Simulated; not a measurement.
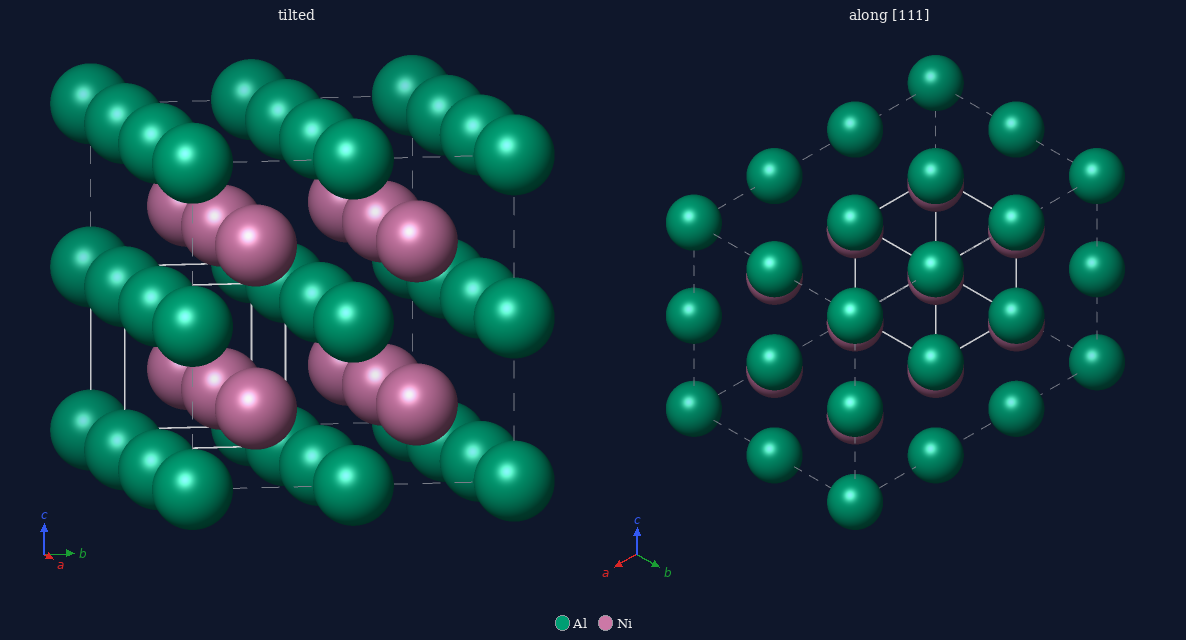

An orthographic spheres-only view of the structure, slightly off an axis and along [111]. The solid frame is a single conventional unit cell within a 3×2×2 block. Cell: a = 2.893 Å, b = 2.893 Å, c = 2.893 Å, α = 90.00°, β = 90.00°, γ = 90.00°.

Its composition is AlNi. The lattice is primitive tetragonal and the space group P4mm (No. 99). The cell has 2 atoms, namely 1 Al, 1 Ni.

Source of the structure: a structure as deposited in the Crystallography Open Database. The cell was then strained or its atoms displaced on purpose. It was the input of a calculation with the program.

At this level of theory the cell isn't at rest (force components up to 1.3 eV/Å), so its distances can differ from those at equilibrium, the more so the softer the solid.

The PBE single point behind this (2 atoms in its input) took 7.8 s on 2 threads of Arm Neoverse V2, with a peak memory of 0.56 GiB. The host was shared, so the time is rough. The program was a development build.
